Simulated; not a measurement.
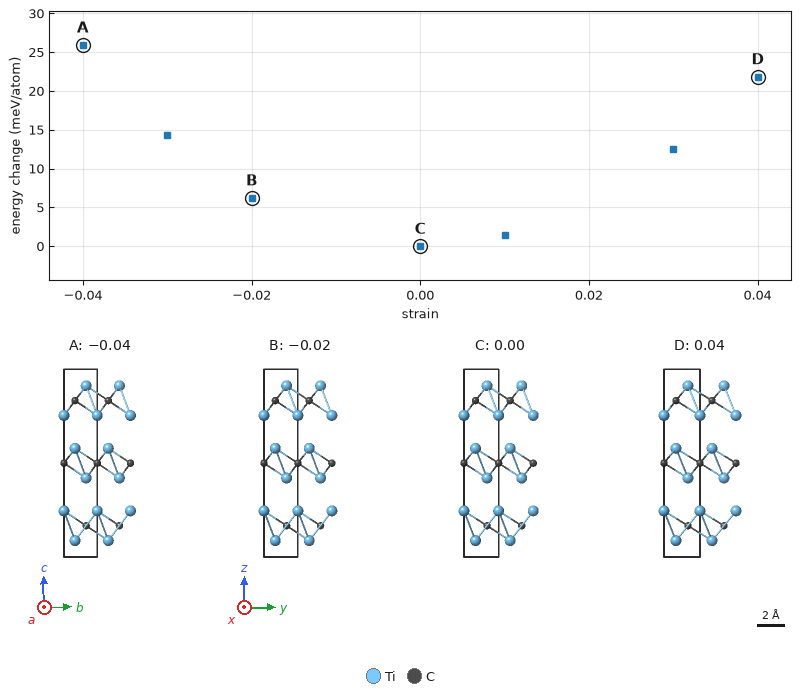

A scan of crystalline Ti2C (R-3m): the cell is strained along y alone, with the atoms kept at their fractional coordinates. x, y and z are the Cartesian axes of the input. The lettered frames are marked on the plot. Style: ball-and-stick. Shown: the conventional cell (3 times the calculation's cell), repeated 2 × 2 × 1 with one cell outlined, along the a axis. Lengths and directions refer to the drawn axes.

Method: DFT PBEsol, scalar-relativistic, plane waves, PAW. (plane-wave cutoff 420 eV; k-point mesh 18 × 18 × 18; occupations gaussian; smearing width 0.15 eV; no spin polarisation). Energies (free energies at the smearing named) are counted from the relaxed crystal.

> What does the scan show?

The lowest computed point lies at the strain 0.00 (0.0 meV/atom). At the ends of the scan the energy is 25.9 meV/atom (−0.04) and 21.9 meV/atom (0.04). The curvature at zero strain, (1/V) d²E/dε², is about 370 GPa; it is C₂₂ with clamped ions. The distortion takes the space group from R-3m to C2/m. At the strain −0.04 the cell of the drawing goes b 3.053 → 2.962 Å, γ 120.0° → 121.0°.

The computed points:

```tsv
strain	energy change (meV/atom)
−0.040	25.9
−0.030	14.3
−0.020	6.2
0.000	0.0
0.010	1.4
0.030	12.5
0.040	21.9
```

Timing: 7 of the runs behind this (PBEsol single point; inputs of 3 atoms) took 13 s to 1.8 min of wall time each (median 1.7 min), on 1 to 2 threads of Arm Neoverse V2 or Intel Xeon at 2.5 GHz (Skylake/Cascade Lake). The hosts were shared, so the times are rough. The program was a development build.
